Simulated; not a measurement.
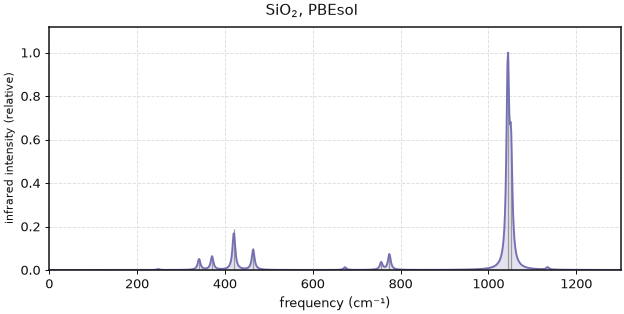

Figure. Infrared spectrum of the zone-centre phonons for SiO₂, space group P3_221 (No. 154). Lines are broadened by Lorentzians of 7.4 cm⁻¹ full width; the spectrum is scaled to its strongest line. These are zero-field (TO) frequencies; inactive modes don't show.

The strongest infrared line is at 1044.1 cm⁻¹, followed by 1051.5 (53 % of it), 420.4 (19 % of it) and 464.4 (10 % of it).

Computed with an electronic-structure code: perturbation theory at the zone centre of a relaxed insulator, optical modes (intensities summed over a level), dielectric tensors and Born charges, a negative frequency is imaginary, spin-unpolarised plane waves. Level: PBEsol.

```
            setting   value
periodic directions       3
         potentials     PAW
        wave cutoff  420 eV
             k mesh   6×6×4
```

Structure:
```cif
data_structure
_symmetry_space_group_name_H-M 'P 1'
_symmetry_Int_Tables_number 1
_cell_length_a 4.9528
_cell_length_b 4.9528
_cell_length_c 5.4443
_cell_angle_alpha 90.000
_cell_angle_beta 90.000
_cell_angle_gamma 120.000
_cell_volume 115.66
loop_
_atom_site_label
_atom_site_type_symbol
_atom_site_fract_x
_atom_site_fract_y
_atom_site_fract_z
_atom_site_occupancy
Si1 Si 0.00000 0.47085 0.33333 1
Si2 Si 0.52915 0.52915 0.00000 1
Si3 Si 0.47085 0.00000 0.66667 1
O1 O 0.14665 0.73396 0.54710 1
O2 O 0.58731 0.85335 0.88043 1
O3 O 0.26604 0.41269 0.21377 1
O4 O 0.41269 0.26604 0.78623 1
O5 O 0.85335 0.58731 0.11957 1
O6 O 0.73396 0.14665 0.45290 1
```

Time and hardware: the PBEsol phonon run behind this took 2 min of wall time on 4 threads of AMD EPYC (Zen 3), with a peak memory of 1.4 GiB. The command was `dft run input.yaml --threads 4 --pin off --max-ram 6451MiB --backend cpu --events-out ev --progress --plain --runs-dir out`. The host was shared, so the time is rough. The program was a development build.
